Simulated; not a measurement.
InGaO3, space group P6_3/mmc (No. 194), a = 3.365 Å, b = 3.365 Å, c = 12.208 Å, α = 90.00°, β = 90.00°, γ = 120.00°

| site | Wyckoff | x | y | z |
| --- | --- | --- | --- | --- |
| In | 2a | 0.0000 | 0.0000 | 0.0000 |
| Ga | 2c | 0.3333 | 0.6667 | 0.2500 |
| O1 | 4f | 0.3333 | 0.6667 | 0.0872 |
| O2 | 2b | 0.0000 | 0.0000 | 0.2500 |

Source: coordinates from a relaxation with DFT PBE, scalar-relativistic, plane waves, PAW.

**Describe the coordination of In.**

InO6: a clearly distorted octahedron (coordination number 6, S = 1.30; next best trigonal prism, S = 16.7). Bonds: 6 × In–O 2.22 Å. The next neighbour, not counted, lies at 3.05 Å.

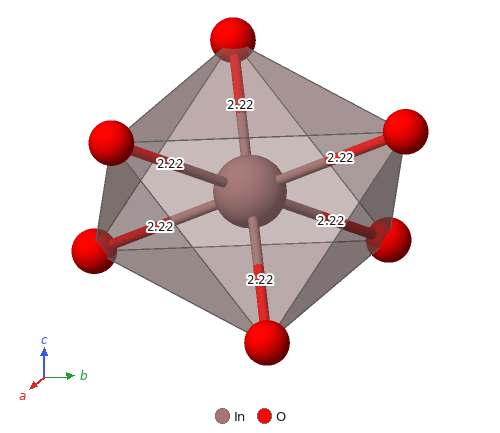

The polyhedron about In. The shape measure S (0 to 100) is the computed least-squares distance from an ideal polyhedron; S = 0 means ideal.

The PBE cell relaxation behind this (10 atoms in its input) took 34 s of wall time on 2 threads of Arm Neoverse V2. The host was shared, so the time is rough. The program was a development build.
